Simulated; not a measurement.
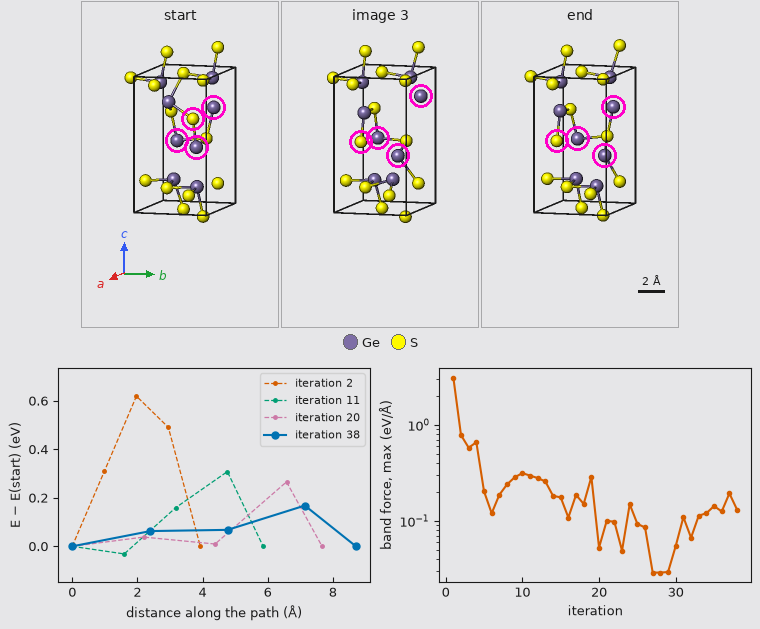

A search for the minimum-energy path of a defect cell of composition Ge8S7 (cell charge +2) with an S vacancy (15 atoms in the cell) by the nudged elastic band. Images are numbered from 0 (start) to 4 (end). The plot follows the band through its iterations. Style: ball-and-stick. Shown: the simulation cell (origin moved), from a free direction. The atoms that move most are ringed. Bonds to atoms that aren't drawn are left out.

Computed with DFT PBE, scalar-relativistic, plane waves, PAW.

Input
```yaml
crystal:
  lattice:
    - [0.0, 3.6678294523, 4.4504162726]
    - [0.0, 3.6678294523, -4.4504162726]
    - [-10.7805122337, 0.0, 0.0]
  atoms:
    - { symbol: Ge, position: [0.2059102873, 0.0440897127, 0.8705238504] }
    - { symbol: Ge, position: [0.6898196013, 0.5601803987, 0.8691016888] }
    - { symbol: Ge, position: [0.8556488252, 0.9495991132, 0.1211115528] }
    - { symbol: Ge, position: [0.3004008868, 0.3943511748, 0.1211115528] }
    - { symbol: Ge, position: [0.6746402116, 0.0487645697, 0.6262869037] }
    - { symbol: Ge, position: [0.2012354303, 0.5753597884, 0.6262869037] }
    - { symbol: Ge, position: [0.256658596, 0.993341404, 0.4415386624] }
    - { symbol: Ge, position: [0.8117129602, 0.4382870398, 0.3706784075] }
    - { symbol: S, position: [0.8840962346, 0.3659037654, 0.1480544138] }
    - { symbol: S, position: [0.6263519422, 0.1199971568, 0.8450672504] }
    - { symbol: S, position: [0.1300028432, 0.6236480578, 0.8450672504] }
    - { symbol: S, position: [0.3779495776, 0.3792471311, 0.3362743799] }
    - { symbol: S, position: [0.8707528689, 0.8720504224, 0.3362743799] }
    - { symbol: S, position: [0.6288928769, 0.6211071231, 0.646557389] }
    - { symbol: S, position: [0.109647029, 0.140352971, 0.6431831067] }
total_charge: 2
basis:
  ecutwfc: 420
kpoints:
  mp_grid: { grid: [4, 4, 2] }
hamiltonian:
  xc: pbe
scf:
  occupations: { method: gaussian, width: 0.05 }
output:
  forces: true
neb:
  images: 3
  f_tol: 0.05
  max_iterations: 60
  order_check: false
  final_atoms:
    - { symbol: Ge, position: [0.2012333347, 0.0753654634, 0.873715187] }
    - { symbol: Ge, position: [0.6746345366, 0.5487666653, 0.873715187] }
    - { symbol: Ge, position: [0.8117109206, 0.9382890794, 0.1293172689] }
    - { symbol: Ge, position: [0.2566612155, 0.4933387845, 0.0584635283] }
    - { symbol: Ge, position: [0.6898191861, 0.0601808139, 0.6309006733] }
    - { symbol: Ge, position: [0.2059070388, 0.5440929612, 0.6294740626] }
    - { symbol: Ge, position: [0.3004029904, 0.8943462179, 0.3788874244] }
    - { symbol: Ge, position: [0.8556537821, 0.4495970096, 0.3788874244] }
    - { symbol: S, position: [0.870753395, 0.3720483254, 0.1637246019] }
    - { symbol: S, position: [0.6288905602, 0.1211094398, 0.8534453556] }
    - { symbol: S, position: [0.1096473502, 0.6403526498, 0.856818015] }
    - { symbol: S, position: [0.3779516746, -0.120753395, 0.1637246019] }
    - { symbol: S, position: [0.8840998623, 0.8659001377, 0.3519404443] }
    - { symbol: S, position: [0.6263485592, 0.6199942352, 0.6549342665] }
    - { symbol: S, position: [0.1300057648, 0.1236514408, 0.6549342665] }
```

Command:
```bash
dft run input.yaml --threads 4 --pin off --max-ram 9216MiB --backend cpu --events-out ev --progress --plain --runs-dir out
```

### Judge this run.

The result isn't final. The run hit its time limit after 38 iterations, unconverged. The largest component of the band force went from 3.1 to 0.13 eV/Å. The barrier read from it is provisional: over the last two iterations the highest image moved from 0.186 eV to 0.168 eV. The first iteration put the highest image at 1.390 eV. The barrier is about 0.168 eV in both directions, with image 3 at the top; the ends have the same energy.

Limits of the set-up: the periodic images lie only 5.8 Å apart, so the values are limited by the cell's size; the cell is charged, on a uniform background, and energies carry no finite-size correction.

Time and hardware: the PBE path search behind this (15 atoms in its input) was stopped at its time limit after 35 min of wall time on 4 threads of Arm Neoverse V1, with a peak memory of 2.8 GiB. The host was shared with other jobs. The program was a development build.
